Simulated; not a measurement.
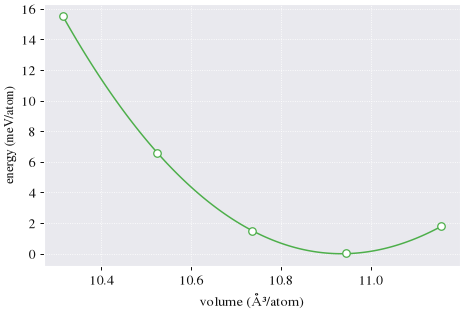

The figure shows the energy against volume for NaFeO₂, space group R-3m (No. 166).

Structure:
```yaml
crystal:
  lattice:
    - [1.50900, 0.87122, 5.33705]
    - [-1.50900, 0.87122, 5.33705]
    - [0.00000, -1.74245, 5.33705]
  atoms:
    - { symbol: Fe, position: [0.50000, 0.50000, 0.50000] }
    - { symbol: Na, position: [0.00000, 0.00000, 0.00000] }
    - { symbol: O, position: [0.23486, 0.23486, 0.23486] }
    - { symbol: O, position: [0.76514, 0.76514, 0.76514] }
```

How it was computed, with an electronic-structure code: all-electron LAPW DFT, collinear spins; energies at scaled volumes of the given cell, shape and fractions fixed, counted from the fit's minimum, third-order Birch-Murnaghan fit. Level: PBE, collinear spin.

- k mesh: 10×10×10
- occupations: Fermi–Dirac
- smearing width: 0.05 eV
- potentials: all electron LAPW, scalar relativistic
- program settings: basis error eV/atom 0.001

This calculation gives: equilibrium volume 10.94 Å³/atom and bulk modulus 130 GPa.

Now Fe is replaced by Co on all its sites, which gives NaCoO₂ in the same structure. The second calculation uses k mesh 11×11×11. Predict the effect.

The equilibrium volume falls from 10.94 to 9.58 Å³/atom (−12 %) and the bulk modulus rises from 130 to 168 GPa (+29 %).

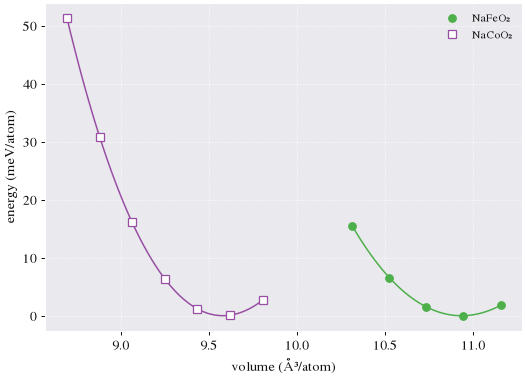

The two results together.

For NaFeO₂, limits of the calculation: shape and atomic fractions are frozen while scaling, which makes layered, chain and framework solids too stiff.

For NaCoO₂, limits of the calculation: the program warns: seeded moment not kept; shape and atomic fractions are frozen while scaling, which makes layered, chain and framework solids too stiff.

V0 and the bulk modulus come from third-order Birch–Murnaghan fits.

Of two timed runs behind this (PBE equation of state; inputs of 4 atoms), the shorter took 7.1 min of wall time and the longer 9.5 min, on 4 threads of Arm Neoverse V1 or Arm Neoverse V2. The hosts were shared, so the times are rough. The program was a development build.
